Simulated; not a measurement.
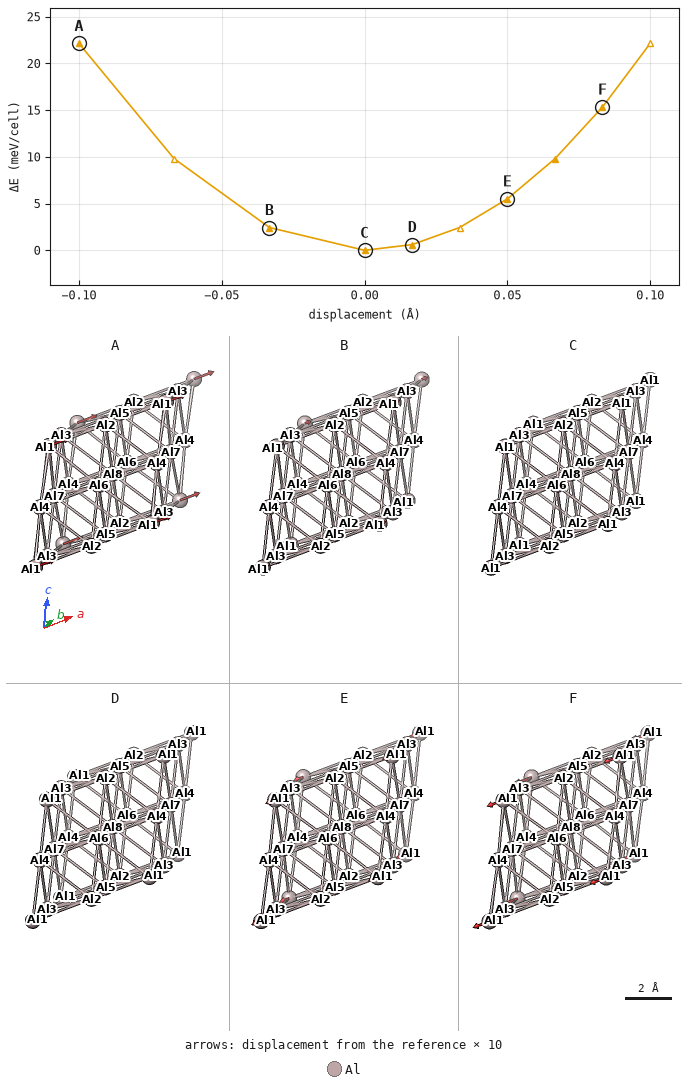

Solid Al (Fm-3m): Al1 (one in each cell of 8 atoms) is moved towards the nearest copy of atom 2 (Al) at 2.862 Å, all else fixed. The lettered frames are marked on the plot. Hollow markers are points alike by symmetry, not computed again. Style: ball-and-stick. Shown: the cell of the calculation, slightly off an axis. Red arrows: displacements from the reference.

The calculation used an electronic-structure code, DFT PBE+D3(BJ), scalar-relativistic, plane waves, PAW. Set-up: plane-wave cutoff 420 eV; k-point mesh 10 × 10 × 10; occupations gaussian; smearing width 0.15 eV; no spin polarisation. Energies (free energies at the smearing named) are counted from the cell as listed in its source, which wasn't relaxed.

Question: What does the scan show?

Answer: The lowest computed point lies at the displacement 0.00 Å (0.0 meV/cell). At the ends of the scan the energy is 22.1 meV/cell (−0.10 Å) and 22.1 meV/cell (0.10 Å). A fit over the points gives a curvature at zero of about 4.4 eV/Å². The well is symmetric. At the highest point the shortest interatomic distance is 2.76 Å, against 2.86 Å in the reference. The distortion takes the space group from Fm-3m to Imm2.

Timing: 7 of the runs behind this (PBE+D3(BJ) single point; inputs of 8 atoms) took 3.9 to 19 s of wall time each (median 14 s), on 2 threads of Intel Xeon Platinum 8259CL (Skylake/Cascade Lake). Launch command: `dft run input.yaml --threads 2 --pin off --max-ram 5120MiB --backend cpu --events-out ev --progress --plain --runs-dir out`. The hosts were shared with other jobs. The program was a development build.
